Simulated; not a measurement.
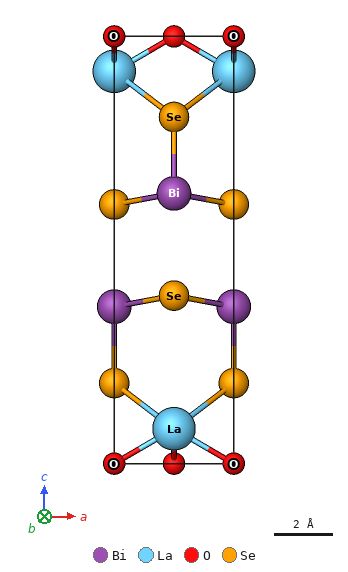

This is the input geometry for a relaxation of a crystal of LaBiSe₂O (set up in P4/nmm). A ball-and-stick model of the cell of the calculation, seen along the b axis.

Computed with an electronic-structure code, DFT PBE+U, scalar-relativistic, plane waves, PAW.

Input
```yaml
crystal:
  lattice:
    - [4.16784466, 0.0, 0.0]
    - [0.0, 4.16784466, 0.0]
    - [0.0, 0.0, 14.89298199]
  atoms:
    - { symbol: Bi, position: [0.0, 0.5, 0.367342] }
    - { symbol: Bi, position: [0.5, 0.0, 0.632658] }
    - { symbol: La, position: [0.0, 0.5, 0.918335] }
    - { symbol: La, position: [0.5, 0.0, 0.081665] }
    - { symbol: O, position: [0.0, 0.0, 0.0] }
    - { symbol: O, position: [0.5, 0.5, 0.0] }
    - { symbol: Se, position: [0.0, 0.5, 0.188438] }
    - { symbol: Se, position: [0.5, 0.0, 0.811562] }
    - { symbol: Se, position: [0.0, 0.5, 0.606683] }
    - { symbol: Se, position: [0.5, 0.0, 0.393317] }
basis:
  ecutwfc: 420
kpoints:
  mp_grid: { grid: [6, 6, 2] }
hamiltonian:
  xc: pbe
  hubbard: { sites: [{ species: O, l: p, u_eff: 7.0 }] }
scf:
  occupations: { method: gaussian, width: 0.02 }
output:
  forces: true
  stress: true
  eigenvalues: true
  write_density: true
  write_potential: true
  elf: true
  volumetric_format: npy
relax:
  adjacent_minimum: "off"
  f_tol: 0.005
  max_steps: 80
  cell: { stress_tol: 0.05 }
```

Run as
```bash
dft run input.yaml --threads 8 --pin off --max-ram 14336MiB --backend cpu --events-out ev --progress --plain --runs-dir out
```

### What does the optimiser find from here?

After 4 accepted moves (5 points after the start) the energy has fallen by 25.5 meV per cell of the calculation. Largest force component: 0.19 eV/Å at the start, 0.00042 eV/Å at the end. The pressure goes from 0.20 to 0.00 GPa. The SCF was repeated once at an unchanged geometry on a basis and grid sized afresh for the cell, which shifted the energy by 0.6 meV per cell of the calculation at most. The largest moves relative to the cell, 0.11 Å, are those of Se9 and Se10. Se10 goes along +c. Largest moves by element: Se 0.11 Å, Bi 0.03 Å. La and O stay in place. The drawn cell changes as follows: a = b 4.168 → 4.164 Å (−0.1 %), c 14.893 → 14.974 Å (+0.5 %); the volume changes by +0.3 %. Near-neighbour distances that change, for instance: La3–Se7 4.023 → 4.041 Å, Bi1–Se10 2.972 → 2.990 Å, Bi1–Se7 2.664 → 2.660 Å, La3–Se8 3.349 → 3.345 Å. Among the angles between lasting bonds that change: Se9–Bi2–Se9 165.0° → 159.9°, Bi2–Se9–Bi2 165.0° → 159.9°, Se8–Bi2–Se9 97.5° → 100.1°. The space group stays P4/nmm (No. 129). Cost: 54 s on 8 threads of Arm Neoverse N1 (shared host), peak memory 1.7 GiB.

The end point in the same view:

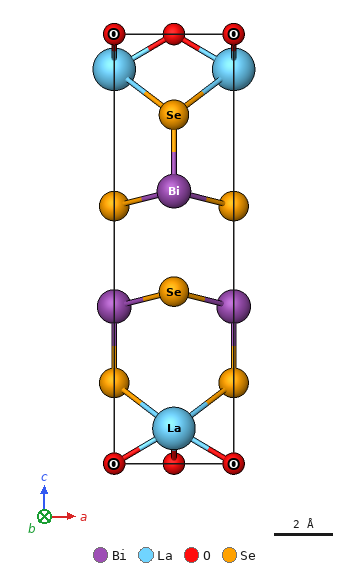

Limits of the set-up: without a dispersion correction the spacing of layers or molecules that only dispersion holds together is unreliable.
